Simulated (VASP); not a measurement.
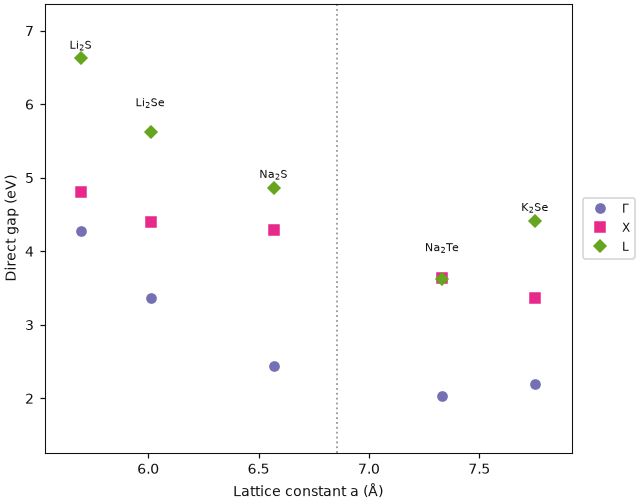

Direct gap at each named k point, for six antifluorite-type crystals against the lattice constant, each in the cell that this method relaxed. All by VASP with PBE, without spin-orbit coupling, no moments; potentials: VASP PAW PBE potentials, release 64 (Li_sv, S) (Li₂S); VASP PAW PBE potentials, release 64 (Se, Li) (Li₂Se); VASP PAW PBE potentials, release 64 (Na_pv, S) (Na₂S); VASP PAW PBE potentials, release 64 (Na_pv, Se) (Na₂Se); VASP PAW PBE potentials, release 64 (Na_pv, Te) (Na₂Te); VASP PAW PBE potentials, release 64 (K_sv, Se) (K₂Se).

| compound | a (Å) | k mesh | Γ (eV) | X (eV) | L (eV) | smallest gap found (eV) |
| --- | --- | --- | --- | --- | --- | --- |
| Li₂S | 5.695 | 8×8×8 | 4.28 | 4.81 | 6.63 | 3.39 |
| Li₂Se | 6.010 | 8×8×8 | 3.37 | 4.40 | 5.62 | 2.98 |
| Na₂S | 6.569 | 8×8×8 | 2.44 | 4.29 | 4.87 | 2.44 |
| Na₂Te | 7.333 | 6×6×6 | 2.03 | 3.64 | 3.62 | 2.03 |
| K₂Se | 7.753 | 6×6×6 | 2.20 | 3.36 | 4.42 | 2.09 |

**Na₂Se (a = 6.856 Å, dotted line) is left out. Estimate its value at Γ.**

A straight line through the other values at Γ gives 2.68 eV. The run gives 2.00 eV at Γ, 4.00 eV at X and 4.22 eV at L, so the line misses by 0.68 eV: a straight line in the lattice constant doesn't capture this level.

**Does the value at Γ follow the lattice constant?**

Loosely: it tends to fall by about 1.0 eV per Å (correlation −0.86). More than one element changes from compound to compound, so size isn't the only cause. The lowest value is 2.00 eV (Na₂Se) and the highest 4.28 eV (Li₂S).

LDA, GGA and most meta-GGA functionals understate gaps. Spin-orbit coupling is left out, which matters for Te and Se. Na₂S, Na₂Se and Na₂Te: the cell comes from a database of computed structures, and whether it is the stable form of this composition wasn't checked. The cell was derived from a database entry in an earlier step, so it needn't be the measured one. K₂Se: the cell was derived from a database entry in an earlier step, so it needn't be the measured one. In Li₂S, Li₂Se and K₂Se the smallest gap is indirect or lies off these points.

Cost: 6 timed runs behind this (PBE cell relaxation; inputs of 3 atoms) took 9.8 to 90 s of wall time each (median 43 s), on 1 to 2 MPI ranks of various Intel Xeon processors. Launch command of the longest: `mpirun -np 1 vasp_std > vasp.out`. The hosts were shared with other jobs, which can slow a run.
